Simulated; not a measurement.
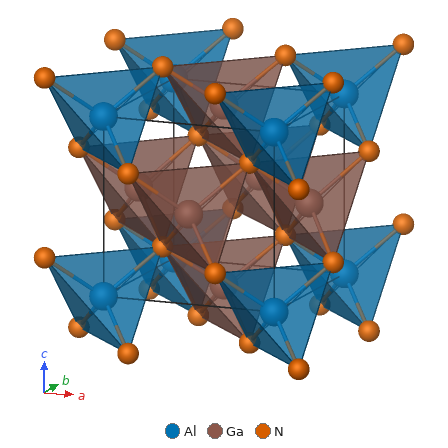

System: AlGa₃N₄, space group P-43m (No. 215). The picture shows the cell.

Input file:
```
crystal:
  lattice:
    - [4.452369079, 0.0, 0.0]
    - [0.0, 4.452369079, 0.0]
    - [0.0, 0.0, 4.452369079]
  atoms:
    - { symbol: Al, position: [0.0, 0.0, 0.0] }
    - { symbol: Ga, position: [0.5, 0.5, 0.0] }
    - { symbol: Ga, position: [0.5, 0.0, 0.5] }
    - { symbol: Ga, position: [0.0, 0.5, 0.5] }
    - { symbol: "N", position: [0.755041743, 0.755041743, 0.244958257] }
    - { symbol: "N", position: [0.755041743, 0.244958257, 0.755041743] }
    - { symbol: "N", position: [0.244958257, 0.755041743, 0.755041743] }
    - { symbol: "N", position: [0.244958257, 0.244958257, 0.244958257] }
basis:
  ecutwfc: 420
kpoints:
  mp_grid: { grid: [6, 6, 6] }
hamiltonian:
  xc: pbesol
scf:
  occupations: { method: fixed }
output:
  eigenvalues: true
phonons:
  method: dfpt
  dielectric: true
  rigid_motions: translations
  eigenvectors: true
```

Run as:
```bash
dft run input.yaml --threads 2 --pin off --max-ram 6144MiB --backend cpu --events-out ev --progress --plain --runs-dir out
```

Method: Born effective charges by linear response at the zone centre, in units of the proton charge, Cartesian axes of the given cell; plane waves with PAW datasets. Level: PBEsol, no spin polarisation.

```csv
setting,value
wave cutoff,420 eV
k mesh,6×6×6
occupations,fixed
pressure,2 GPa
```

Predict the mean Born effective charge of each atom. The cases: Al; Ga 1; Ga 2; Ga 3; N 1; N 2; N 3; N 4.

Ga 1, Ga 2 and Ga 3 share the largest size, 2.63 e, and the charges add up to 0.00 e. The diagonal components of each atom differ by at most 0.10 e.

| atom | mean Born effective charge (e) | Born charge xx (e) | Born charge zz (e) |
| --- | --- | --- | --- |
| Al | 2.56 | 2.562 | 2.562 |
| Ga 1 | 2.63 | 2.592 | 2.693 |
| Ga 2 | 2.63 | 2.592 | 2.592 |
| Ga 3 | 2.63 | 2.693 | 2.592 |
| N 1 | −2.61 | −2.610 | −2.610 |
| N 2 | −2.61 | −2.610 | −2.610 |
| N 3 | −2.61 | −2.610 | −2.610 |
| N 4 | −2.61 | −2.610 | −2.610 |

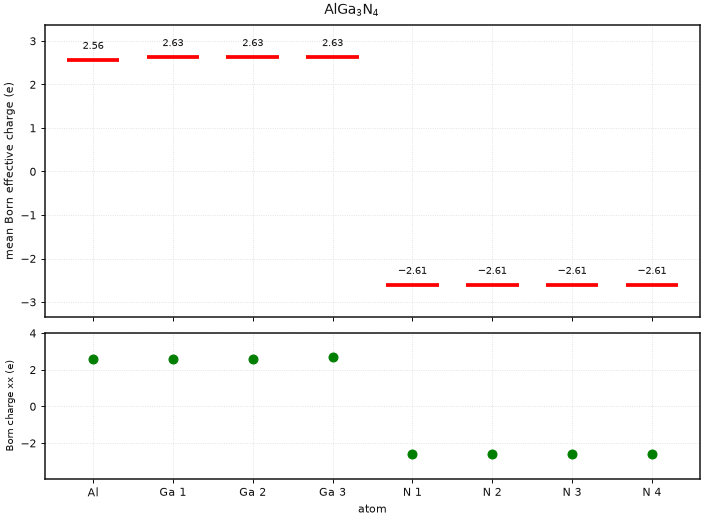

Note: response not fully shown to be converged on the k mesh.

The PBEsol phonon run behind this took 1.8 min of wall time on 2 threads of Intel Xeon 6975P-C (Granite Rapids), with a peak memory of 1.9 GiB. The host was shared, and the program was a development build.
